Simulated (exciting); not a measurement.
# Nb (Im-3m) in exciting: reference runs

Aim: a first look at Nb with PBE, on the cell as given and on a disturbed one, and energy against volume gives the equilibrium volume and stiffness.

All numbers are computed with exciting sodium; they aren't measurements. Logs are shortened: lines on timing, memory, paths and dates and some standing lists are left out, and cuts for length are marked.

**Measured values to compare with.**

“Pressure effects on the electronic structure and superconductivity of (TaNb)0.67(HfZrTi)0.33 high entropy alloy”, 2019, arxiv:1910.08312 quotes, for a bulk crystal of Nb: bulk modulus 169 GPa.

How close the calculation comes is told below.

### 1 The crystal as given

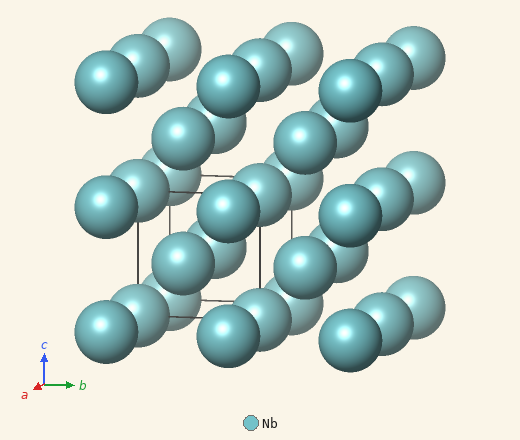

The structure, seen slightly off an axis (niobium teal).

### 2 Single point, PBE

The input, input.xml:

```xml
<input>
  <title>Nb</title>
  <structure speciespath="./" tshift="false">
    <crystal scale="1">
      <basevect>-3.144409785071 3.144409785071 3.144409785071</basevect>
      <basevect>3.144409785071 -3.144409785071 3.144409785071</basevect>
      <basevect>3.144409785071 3.144409785071 -3.144409785071</basevect>
    </crystal>
    <species speciesfile="Nb.xml" rmt="2.3">
      <atom coord="0.000000000000 0.000000000000 0.000000000000"/>
    </species>
  </structure>
  <groundstate do="fromscratch" ngridk="11 11 11" rgkmax="9" gmaxvr="14" lmaxapw="10" lmaxmat="10" lmaxvr="8" xctype="GGA_PBE" stype="Fermi Dirac" swidth="0.00183747" nempty="12" ValenceRelativity="iora*" epsengy="1e-05" epspot="1e-05" maxscl="60" tforce="true" outputlevel="normal"/>
</input>
```

Potentials or basis: all-electron LAPW+lo, shipped species files, valence relativity iora*.

On the command line:

```console
OMP_NUM_THREADS=1 exciting_smp
```

INFO.OUT:

```text
================================================================================
EXCITING SODIUM started
[... 10 lines left out ...]

 Lattice vectors (cartesian) :
     -3.1444097851      3.1444097851      3.1444097851
      3.1444097851     -3.1444097851      3.1444097851
      3.1444097851      3.1444097851     -3.1444097851

 Reciprocal lattice vectors (cartesian) :
     -0.0000000000      0.9991040826      0.9991040826
      0.9991040826     -0.0000000000      0.9991040826
      0.9991040826      0.9991040826     -0.0000000000

 Unit cell volume                           :     124.3590536786
 Brillouin zone volume                      :       1.9946293101

 Species :    1 (Nb)
     parameters loaded from                 :    Nb.xml
     name                                   :    niobium
     nuclear charge                         :     -41.00000000
     electronic charge                      :      41.00000000
     atomic mass                            :  169357.97030000
     muffin-tin radius                      :       2.30000000
     # of radial points in muffin-tin       :     400

     atomic positions (lattice) :
       1 :   0.00000000  0.00000000  0.00000000

 Total number of atoms per unit cell        :       1

 Spin treatment                             :    spin-unpolarised

 Number of Bravais lattice symmetries       :      48
 Number of crystal symmetries               :      48

 k-point grid                               :      11   11   11
 Total number of k-points                   :      56
 k-point set is reduced with crystal symmetries

 R^MT_min * |G+k|_max (rgkmax)              :       9.00000000
 Species with R^MT_min                      :       1 (Nb)
 Maximum |G+k| for APW functions            :       3.91304348
 Maximum |G| for potential and density      :      14.00000000

 G-vector grid sizes                        :      25    25    25
 Total number of G-vectors                  :    5775

 Maximum angular momentum used for
     APW functions                          :      10
     computing H and O matrix elements      :      10
     potential and density                  :       8
     inner part of muffin-tin               :       2

 Total nuclear charge                       :     -41.00000000
 Total electronic charge                    :      41.00000000
 Total core charge                          :      28.00000000
 Total valence charge                       :      13.00000000

 Number of empty states                     :      12
 Total number of valence states             :      19

 Maximum Hamiltonian size                   :     153
 Maximum number of plane-waves              :     140
 Total number of local-orbitals             :      13

 Exchange-correlation type                  :      20
[... 23 lines left out ...]
+ SCF iteration number :    1                                                  +
++++++++++++++++++++++++++++++++++++++++++++++++++++++++++++++++++++++++++++++++
 Total energy                               :     -3814.16622076
 _______________________________________________________________
 Fermi energy                               :         0.44818278
 Kinetic energy                             :      3958.29383601
 Coulomb energy                             :     -7653.53700864
 Exchange energy                            :      -116.79270126
 Correlation energy                         :        -2.13034686

 DOS at Fermi energy (states/Ha/cell)       :        27.00070459

 Electron charges :
     core                                   :        28.00000000
     core leakage                           :         0.00000950
     valence                                :        13.00000000
     interstitial                           :         2.77287611
     charge in muffin-tin spheres :
                  atom     1    Nb          :        38.22712389
     total charge in muffin-tins            :        38.22712389
     total charge                           :        41.00000000
[... 266 lines left out ...]
 Electron charges :
     core                                   :        28.00000000
     core leakage                           :         0.00000901
     valence                                :        13.00000000
     interstitial                           :         2.60155627
     charge in muffin-tin spheres :
                  atom     1    Nb          :        38.39844373
     total charge in muffin-tins            :        38.39844373
     total charge                           :        41.00000000

 RMS change in effective potential (target) :  0.675887E-08  ( 0.100000E-04)
 Absolute change in total energy   (target) :  0.169235E-06  ( 0.100000E-04)
 Charge distance                   (target) :  0.491499E-09  ( 0.100000E-04)
 Abs. change in max-nonIBS-force   (target) :   0.00000      ( 0.500000E-04)

++++++++++++++++++++++++++++++++++++++++++++++++++++++++++++++++++++++++++++++++
| Convergency criteria checked for the last 2 iterations                       +
| Convergence targets achieved. Performing final SCF iteration                 +
++++++++++++++++++++++++++++++++++++++++++++++++++++++++++++++++++++++++++++++++
 Total energy                               :     -3820.47340849
 _______________________________________________________________
 Fermi energy                               :         0.43421823
 Kinetic energy                             :      3954.08150175
 Coulomb energy                             :     -7655.47360591
 Exchange energy                            :      -116.95196962
 Correlation energy                         :        -2.12933472

 DOS at Fermi energy (states/Ha/cell)       :        48.40318754

 Electron charges :
     core                                   :        28.00000000
     core leakage                           :         0.00000901
     valence                                :        13.00000000
     interstitial                           :         2.60155639
     charge in muffin-tin spheres :
                  atom     1    Nb          :        38.39844361
     total charge in muffin-tins            :        38.39844361
     total charge                           :        41.00000000

++++++++++++++++++++++++++++++++++++++++++++++++++++++++++++++++++++++++++++++++
+ Self-consistent loop stopped                                                 +
++++++++++++++++++++++++++++++++++++++++++++++++++++++++++++++++++++++++++++++++
 STATE.OUT is written

--------------------------------------------------------------------------------
- Writing atomic positions and forces                                          -
--------------------------------------------------------------------------------

 Atomic positions (lattice) :
 atom     1  Nb  :     0.00000000    0.00000000    0.00000000

 Total atomic forces including IBS (cartesian) :
 atom     1  Nb  :     0.00000000    0.00000000    0.00000000

 Atomic force components including IBS (cartesian) :
 atom     1  Nb  :     0.00000000    0.00000000    0.00000000   HF force
                 :     0.00000000    0.00000000    0.00000000   core correction
                 :     0.00000000    0.00000000    0.00000000   IBS correction

********************************************************************************
[... 7 lines left out ...]
| EXCITING SODIUM stopped                                                      =
================================================================================
```

LINENGY.OUT:

```text
Species :    1 (Nb), atom :    1
 APW functions :
  l =  0, order =  1 :   0.9575000000
  l =  1, order =  1 :  -0.6575000000
  l =  2, order =  1 :   0.3750000000
  l =  3, order =  1 :   0.1500000000
  l =  3, order =  2 :   0.1500000000
  l =  4, order =  1 :   0.1500000000
[... 11 lines left out ...]
  l = 10, order =  1 :   0.1500000000
  l = 10, order =  2 :   0.1500000000
 local-orbital functions :
  l.o. =  1, l =  0, order =  1 :   0.9575000000
  l.o. =  1, l =  0, order =  2 :   0.9575000000
  l.o. =  2, l =  1, order =  1 :  -0.6575000000
  l.o. =  2, l =  1, order =  2 :  -0.6575000000
  l.o. =  3, l =  2, order =  1 :   0.3750000000
  l.o. =  3, l =  2, order =  2 :   0.3750000000
  l.o. =  4, l =  0, order =  1 :   0.9575000000
  l.o. =  4, l =  0, order =  2 :   0.9575000000
  l.o. =  4, l =  0, order =  3 :   -1.550850000
  l.o. =  5, l =  1, order =  1 :  -0.6575000000
  l.o. =  5, l =  1, order =  2 :  -0.6575000000
  l.o. =  5, l =  1, order =  3 :  -0.6549000000
```

WARNINGS.OUT:

```text
Inversion symmetry is present. Consider using input%groundstate%solver%type = "inversionsymmetry"
```

It took 22 s on 1 thread of Arm Neoverse V1, shared host; peak memory 0.1 GiB.

What came out:

- Free energy: -103960.3923 eV
- Band gap on the k mesh: none (metal or under the smearing width)
- All electrons inside the program's atomic spheres: Nb 38.40 (radii Nb 2.3 bohr)

Levels at points of the mesh, in eV from the Fermi level:
| k point | band 4 | band 5 | band 6 | band 7 | band 8 | band 9 |
| --- | --- | --- | --- | --- | --- | --- |
| (0.00, 0.00, 0.00) | -29.70 | -5.83 | 0.40 | 0.40 | 0.40 | 3.24 |

Caveat: the log's total energy holds no entropy term; the free energy is that total less TS from the occupations.

(Continued in part 2 of 2.)
